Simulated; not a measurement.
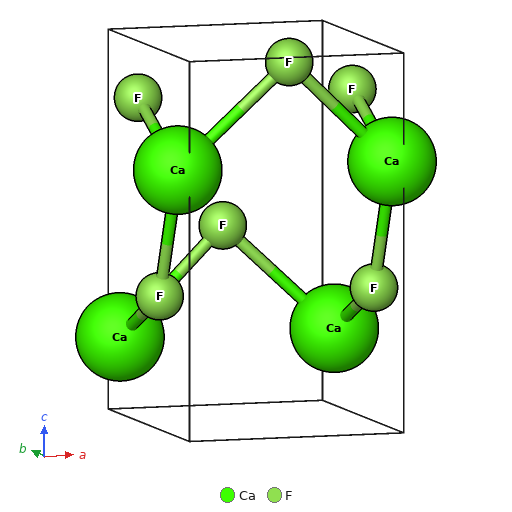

System: CaF₂, space group Pmc2_1 (No. 26). The picture shows the cell.

The given structure:
```
CELL_PARAMETERS angstrom
3.39099 0.00000 0.00000
0.00000 4.04540 0.00000
0.00000 0.00000 5.77515
ATOMIC_POSITIONS crystal
Ca 0.00000 0.14416 0.70220
Ca 0.00000 0.85584 0.20220
F 0.50000 0.09140 0.97979
F 0.00000 0.63299 0.85101
F 0.00000 0.36701 0.35101
F 0.50000 0.90860 0.47979
```

How it was computed, with an electronic-structure code: one atom of a crystal moved along a line, all else fixed, by plane-wave density functional theory with PAW datasets, free energies less that of the undisturbed cell; scalar-relativistic. Level: LDA, no spin polarisation.

wave cutoff 420 eV; k mesh 8×6×4; occupations Gaussian; smearing width 0.05 eV; k shift (0, 0, 0) (mesh steps); start relaxed; moved atom 4; direction (0, −0.9171, −0.3986) (Cartesian unit vector).

Describe the result: the energy change and force along the direction (sum over moved atoms) against displacement. The displacement takes the values −0.600, −0.450, −0.300, −0.150, 0.000, 0.150, 0.300, 0.450, 0.525, 0.600 Å.

The energy rises on both sides of the starting structure, which is therefore the lowest of these points. The energy change is 1.98 eV/cell at displacement −0.600 Å and 3.65 eV/cell at 0.600 Å; the lowest computed point is at displacement 0.000 Å (0.00 eV/cell), in a single well. The force along the direction (sum over moved atoms) falls from 7.3 eV/Å at displacement −0.600 Å to −18.4 eV/Å at 0.600 Å, and changes sign near 0.00 Å. The harmonic force constant k (E = k x²/2 near the start) is 10.4 eV/Å².

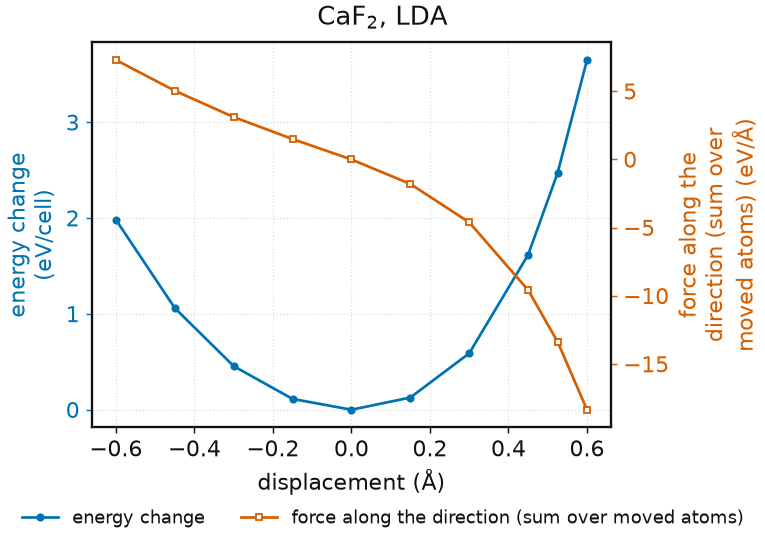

Cost: 10 of the runs behind this (LDA single point; inputs of 6 atoms) took 25 to 43 s of wall time each (median 27 s), on one thread of Intel Xeon at 2.5 GHz (Skylake/Cascade Lake). Launch command: `dft run input.yaml --threads 1 --pin off --max-ram 2560MiB --backend cpu --events-out ev --progress --plain --runs-dir out`. The hosts were shared, so the times are rough. The program was a development build.
